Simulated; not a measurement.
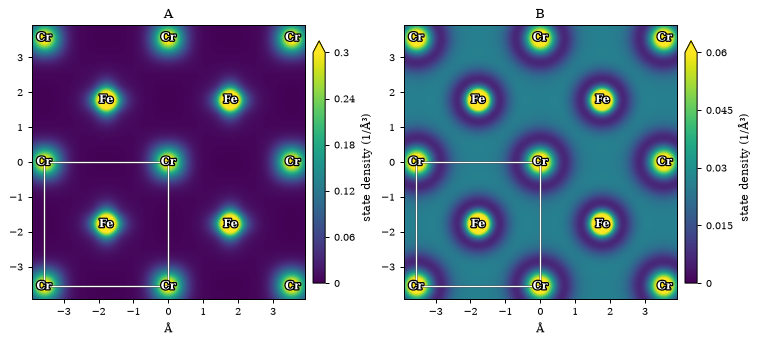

CrFe$_{3}$: densities of the states in two energy windows, on the (100) plane of the conventional cell.

Space group Pm-3m; the calculation finds a residual pressure of about 9 GPa at this fixed cell; spin-polarised. Net moment 3.8 μB in the 4-atom cell of the calculation; not all magnetic orders were tried. r2SCAN tends to overestimate the moments of metals. The cell comes from a database of computed structures, not from a measurement.

All numbers below come from DFT r2SCAN, scalar-relativistic, plane waves, PAW.

In a PAW calculation such maps are meaningful between the atoms, not at the nuclei.

> Match the panels to the energy ranges (zero at the Fermi level): −9.6 to −6.4 eV and −0.25 to +0.25 eV.

Panel A: −0.25 to +0.25 eV, the states at the Fermi level, mainly Fe 3d (80 %) and Cr 3d (20 %).
Panel B: −9.6 to −6.4 eV, the lower third of the occupied valence band, mainly Fe 4s (65 %) and Cr 4s (25 %).
The characters are Löwdin shares on a minimal set of atomic orbitals.

The run took 16 s on 2 threads of Intel(R) Xeon(R) Processor @ 2.70GHz, with other jobs on the host, peak memory 0.62 GiB.
